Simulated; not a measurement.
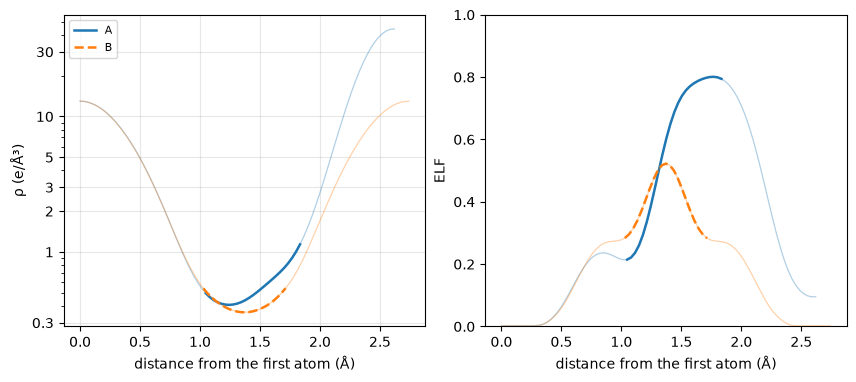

Figure. InSe. Valence pseudo-density and electron localisation function along straight lines between neighbouring atoms. Thin, pale parts lie inside the atomic spheres.

Space group R3m; a structure from a database of computed crystals, not necessarily the ambient phase.

Level of theory: DFT LDA, scalar-relativistic, plane waves, PAW.

The density is the valence pseudo-density of a PAW calculation; it isn't the true density close to the nuclei.

**Which curve belongs to which contact (In–In and In–Se)? The first atom named is at distance zero.**

Curve A: In–Se (2.62 Å): ρ at the midpoint is about 0.42 e/Å³; the ELF is about 0.50 at the midpoint. Curve B: In–In (2.74 Å): the density is about 0.36 e/Å³ at the midpoint; the ELF reaches about 0.50 near the midpoint.

Cost: a run of the LDA cell relaxation behind this (4 atoms in its input) took 19 s of wall time on 4 threads of Intel Xeon 6975P-C (Granite Rapids), with a peak memory of 0.85 GiB. The host was shared, and the program was a development build.
